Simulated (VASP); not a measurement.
**Two runs on C**

System: C (Fd-3m, 2 atoms in the cell).
Method of run 1: Kohn-Sham DFT of a periodic cell, PBE with D4, VASP PAW PBE potentials, recommended, no spin polarisation (VASP 6.6.1).

The structure derives from an entry of the Crystallography Open Database. 

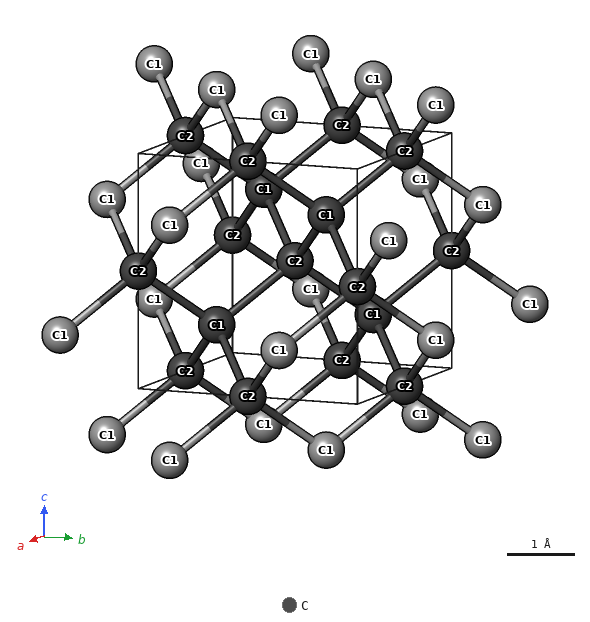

**Figure 1.** The starting structure (ball-and-stick view of the cell 4 times as large as that of the calculation, set on its symmetry axes, seen slightly off an axis; neighbours outside the cell are drawn fainter; atoms are numbered from 1 in the order of the input). Near neighbours in the crystal (not all of them lie inside the picture): C has 4 C at 1.54 Å.

INCAR, run 1:
```
SYSTEM = C
PREC = Accurate
ENCUT = 600
EDIFF = 1E-7
ISMEAR = -1
SIGMA = 0.05
LREAL = .FALSE.
LASPH = .TRUE.
NELM = 80
ALGO = Normal
ISIF = 3
LWAVE = .FALSE.
LCHARG = .FALSE.
GGA = PE
IVDW = 13
IBRION = 2
NSW = 40
EDIFFG = -0.01
```

KPOINTS, run 1:
```
regular mesh
0
G
  13 13 13
  0 0 0
```

POSCAR, run 1:
```
C
1.0
    0.0000000000      1.7833700000      1.7833700000
    1.7833700000      0.0000000000      1.7833700000
    1.7833700000      1.7833700000      0.0000000000
C
2
Direct
    0.7500000000      0.7500000000      0.7500000000
    0.5000000000      0.5000000000      0.5000000000
```

Command:
```bash
cat potpaw_PBE.64/C/POTCAR > POTCAR
mpirun -np 1 vasp_std > vasp.out
```

Hardware: 1 thread of Intel Xeon (Sapphire Rapids), 256 GiB of memory available, shared host.

OSZICAR and lines of OUTCAR (run 1):
```
N       E                     dE             d eps       ncg     rms          rms(c)
DAV:   1     0.174846581195E+01    0.17485E+01   -0.55536E+03  1400   0.108E+03
DAV:   2    -0.187090427909E+02   -0.20458E+02   -0.19624E+02  2232   0.123E+02
DAV:   3    -0.188275047739E+02   -0.11846E+00   -0.11846E+00  1400   0.122E+01
DAV:   4    -0.188276798477E+02   -0.17507E-03   -0.17507E-03  1904   0.488E-01
DAV:   5    -0.188276799212E+02   -0.73513E-07   -0.73512E-07  1400   0.677E-03    0.553E+00
DAV:   6    -0.183496255616E+02    0.47805E+00   -0.36601E-01  1400   0.484E+00    0.331E+00
DAV:   7    -0.181887715801E+02    0.16085E+00   -0.40407E-01  1600   0.520E+00    0.757E-01
[...]
DAV:   5    -0.181827482913E+02    0.50488E-07   -0.25358E-07  1712   0.761E-03
   2 F= -.18615808E+02 E0= -.18615808E+02  d E =0.543219E-03
       N       E                     dE             d eps       ncg     rms          rms(c)
DAV:   1    -0.181885036165E+02   -0.57553E-02   -0.30323E-02  1592   0.182E+00    0.158E-01
DAV:   2    -0.181881864500E+02    0.31717E-03   -0.25609E-04  1464   0.159E-01    0.824E-02
DAV:   3    -0.181880545330E+02    0.13192E-03   -0.25894E-04  1456   0.128E-01    0.127E-02
DAV:   4    -0.181880538195E+02    0.71348E-06   -0.50909E-07  1344   0.101E-02    0.920E-03
DAV:   5    -0.181880529148E+02    0.90465E-06   -0.10402E-07  1312   0.478E-03    0.262E-04
DAV:   6    -0.181880528933E+02    0.21499E-07   -0.11297E-09   672   0.379E-04
   3 F= -.18617353E+02 E0= -.18617353E+02  d E =-.100207E-02
[... from OUTCAR:]
  energy without entropy =      -18.18805289  energy(sigma->0) =      -18.18805289
 E-fermi :  10.8237     XC(G=0): -13.2911     alpha+bet :-17.8129
  external pressure =        0.07 kB  Pullay stress =        0.00 kB
  free  energy   TOTEN  =       -18.6173528693 eV
  energy  without entropy=      -18.6173528693  energy(sigma->0) =      -18.61735287
```

For run 2 the input was changed thus:
```diff
-EDIFF = 1E-7
+EDIFF = 1E-6
-NELM = 80
+NELM = 100
-IVDW = 13
+IVDW = 2
-NSW = 40
-EDIFFG = -0.01
+NSW = 60
+EDIFFG = -0.005
```

What does this change do to the results?

The total energies belong to different models, so their difference says nothing on which is more stable or more accurate. The volume per atom goes from 5.63 to 5.60 Å³. The SCF takes 25 iterations over all geometry steps against 23.

OSZICAR and lines of OUTCAR (run 2):
```
N       E                     dE             d eps       ncg     rms          rms(c)
DAV:   1     0.174846581195E+01    0.17485E+01   -0.55536E+03  1400   0.108E+03
DAV:   2    -0.187090427909E+02   -0.20458E+02   -0.19624E+02  2232   0.123E+02
DAV:   3    -0.188275047739E+02   -0.11846E+00   -0.11846E+00  1400   0.122E+01
DAV:   4    -0.188276798477E+02   -0.17507E-03   -0.17507E-03  1904   0.488E-01
DAV:   5    -0.188276799212E+02   -0.73513E-07   -0.73512E-07  1400   0.677E-03    0.553E+00
DAV:   6    -0.183496255616E+02    0.47805E+00   -0.36601E-01  1400   0.484E+00    0.331E+00
DAV:   7    -0.181887715801E+02    0.16085E+00   -0.40407E-01  1600   0.520E+00    0.757E-01
[...]
DAV:   3    -0.181863728686E+02    0.35560E-03   -0.70450E-04  1448   0.212E-01    0.209E-02
DAV:   4    -0.181863714016E+02    0.14670E-05   -0.13927E-06  1328   0.168E-02    0.158E-02
DAV:   5    -0.181863693626E+02    0.20390E-05   -0.31179E-07   824   0.829E-03    0.397E-04
DAV:   6    -0.181863693198E+02    0.42830E-07   -0.96631E-09   672   0.128E-03
   3 F= -.18595624E+02 E0= -.18595624E+02  d E =-.227606E-02
       N       E                     dE             d eps       ncg     rms          rms(c)
DAV:   1    -0.181859486886E+02    0.42067E-03   -0.21180E-04  1600   0.152E-01    0.132E-02
DAV:   2    -0.181859465622E+02    0.21264E-05   -0.17682E-06  1368   0.132E-02    0.687E-03
DAV:   3    -0.181859459428E+02    0.61932E-06   -0.17995E-06  1384   0.107E-02
   4 F= -.18595621E+02 E0= -.18595621E+02  d E =-.227287E-02
[... from OUTCAR:]
  energy without entropy =      -18.18594594  energy(sigma->0) =      -18.18594594
 E-fermi :  10.9083     XC(G=0): -13.3146     alpha+bet :-17.8965
  external pressure =       -0.06 kB  Pullay stress =        0.00 kB
  free  energy   TOTEN  =       -18.5956206023 eV
  energy  without entropy=      -18.5956206022  energy(sigma->0) =      -18.59562060
```

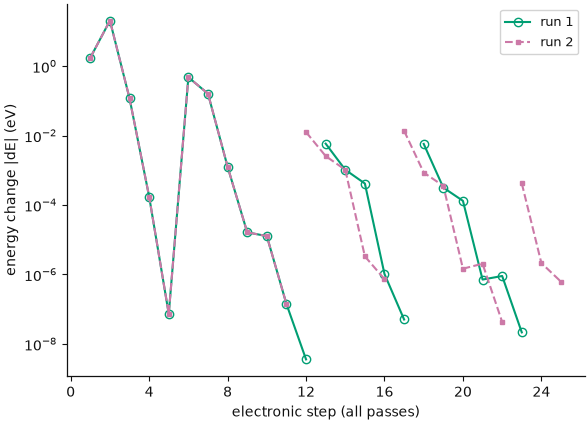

**Figure 2.** Convergence of the two runs: energy change |dE| against the electronic step. A break in a curve parts two SCF passes. Run 1 takes 23 steps in all, and run 2 takes 25.

The two runs side by side:

```tsv
quantity	run 1	run 2
outcome	converged	converged
free energy per atom (eV)	−9.3087	−9.2978
gap on the mesh (eV)	4.16	4.17
pressure (GPa)	0.01	−0.01
volume per atom (Å³)	5.63	5.60
largest force (eV/Å)	0.000	0.000
SCF iterations	23	25
irreducible k-points	84	84
```

Timing: of two timed runs behind this (inputs of 2 atoms), the shorter took 18 s of wall time and the longer 26 s, on one MPI rank of Intel Xeon Platinum 8488C (Sapphire Rapids). Among them: PBE+D4 cell relaxation, 26 s. The machines were shared with other jobs.
